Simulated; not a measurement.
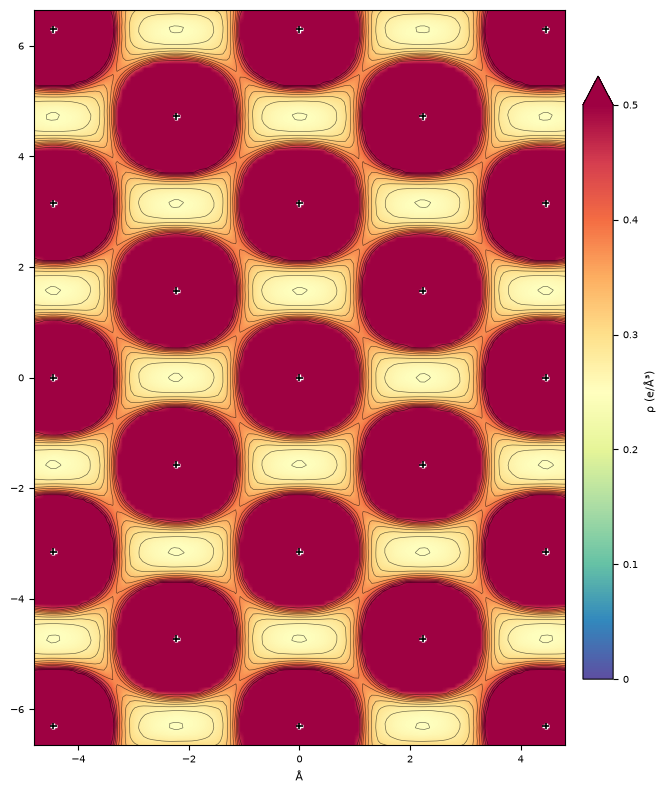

The valence electron density on a plane through atoms (crosses mark nuclei in the plane).

Level of theory: DFT r2SCAN, scalar-relativistic, plane waves, PAW.

Candidates:
A. GaSb, a = 3.11 Å, b = 5.35 Å, c = 5.79 Å, α = 90.00°, β = 90.00°, γ = 90.00°. Space group Immm; a cell that goes back to a database of computed crystals (as listed there, or changed since), not necessarily the ambient phase.
B. Mo, a = 8.91 Å, b = 8.91 Å, c = 8.91 Å, α = 60.00°, β = 60.00°, γ = 60.00°. Space group Im-3m; a cell that goes back to a database of computed crystals (as listed there, or changed since), not necessarily the ambient phase; computed without spin polarisation.

Question: Which candidate gave the map?

Answer: Candidate B: Mo on the (011̄) plane of the calculation cell, which holds Mo. Mo–Mo (2.73 Å): ρ is about 0.37 e/Å³ halfway.

Cost: of two timed runs behind this (r2SCAN single point; inputs of 2 to 32 atoms), the shorter needed 30 s of wall time and the longer 71 s, on 1 to 8 threads of AMD EPYC 7R43 (Zen 3). The hosts were shared, so the times are rough. The program was a development build.
